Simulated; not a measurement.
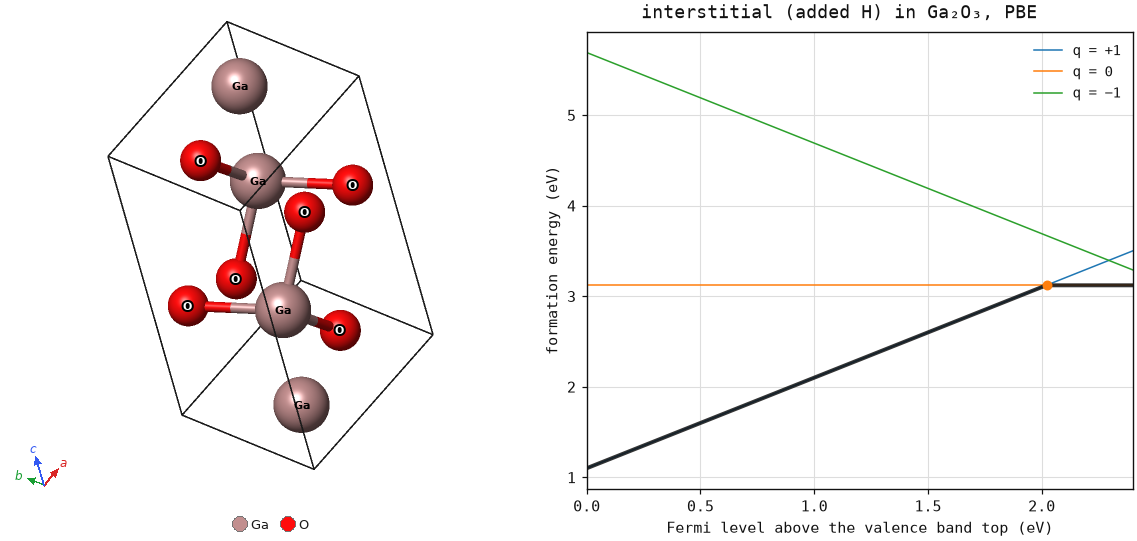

Plotted: formation energy of each charge state against the Fermi level for interstitial (added H) in Ga₂O₃. The thick line follows the lowest charge state; the axis spans the host's computed gap. The cell is drawn beside the plot.

Starting cell:
```xyz
10
Lattice="2.5288 1.4600 4.5409 -2.5288 1.4600 4.5409 0.0000 -2.9200 4.5409" Properties=species:S:1:pos:R:3 pbc="T T T"
Ga    0.0000    0.0000   11.6583
Ga    0.0000    0.0000    8.7757
Ga    0.0000    0.0000    1.9644
Ga    0.0000    0.0000    4.8470
O     0.7665    1.5924    5.6761
O     0.9958   -1.4600    5.6761
O    -1.7623   -0.1324    5.6761
O    -0.7665   -1.5924    7.9466
O     1.7623    0.1324    7.9466
O    -0.9958    1.4600    7.9466
```

Method: charge states of a point defect in a periodic supercell, each relaxed, energies over the elements' standard states with the Fermi level at the host's valence band top, point-charge and potential alignment terms added, no band filling term, levels over that top; plane waves with PAW datasets; energies extrapolated to zero smearing. Level: PBE, allowed.

host atoms in supercell 40; wave cutoff 420 eV; k mesh 2×2×2; occupations Gaussian; smearing width 0.01 eV; k shift (0.5, 0.5, 0.5) (mesh steps); start displacement 0 Å; defect kind interstitial; added element H; defect place (0, 0, 0) (fraction of the host cell vector); host gap 2.401 eV; static dielectric xx yy zz (14.01, 14.01, 21.09).

**At which Fermi levels does the stable charge change?**

The stable charge changes at 2.02 eV (+1/0) above the valence band top.

**Which charge is stable in p-type, intrinsic and n-type conditions?**

The lowest state is +1 at the valence band top, +1 at mid-gap and 0 at the conduction band bottom, 2.40 eV higher.

Keep in mind: charged cell in a neutralising background; coarse k mesh; potential alignment in doubt; small supercell; symmetry that the supercell leaves at the site kept.

Wall times: PBE single point (40 atoms), 3.1 s on 4 threads of Arm Neoverse V2; PBE relaxation (3 runs, 41 atoms), 24 to 43 s each on 4 threads of Intel Xeon Platinum 8375C (Ice Lake). Launch command: `dft run input.yaml --threads 4 --pin off --max-ram 10240MiB --backend cpu --events-out ev --progress --plain --runs-dir out`. The times give a sense of scale, and aren't a controlled comparison. The machines were shared, and the program was a development build.
